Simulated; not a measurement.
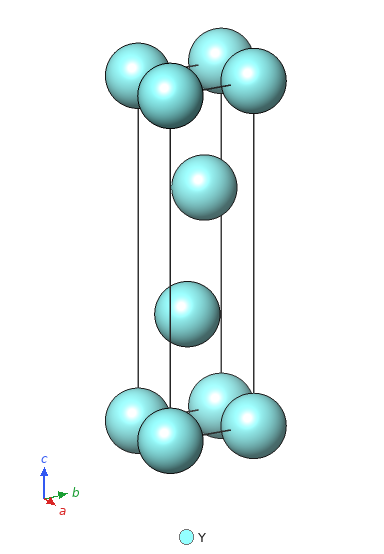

We look at a spheres-only model of the crystal slightly off an axis. The conventional unit cell is drawn as a box.

The box has a = 3.307 Å, b = 3.307 Å, c = 9.721 Å, α = 90.00°, β = 90.00°, γ = 120.00°.

Question: How many atoms make up the cell?

Answer: 3 (yttrium), counting shared atoms by their share.

Question: State the lattice type.

Answer: Rhombohedral (trigonal R) lattice; the crystal system is trigonal.

Question: Identify the space group.

Answer: R-3m (No. 166), with Y on 3a.

The structure was taken from a structure as deposited in the Crystallography Open Database. The cell was then strained or its atoms displaced on purpose. It went into a calculation with the program.

Timing: the PBEsol single point behind this took 13 s of wall time on one thread of Arm Neoverse V1, with a peak memory of 0.43 GiB. The host was shared, so the time is rough. The program was a development build.
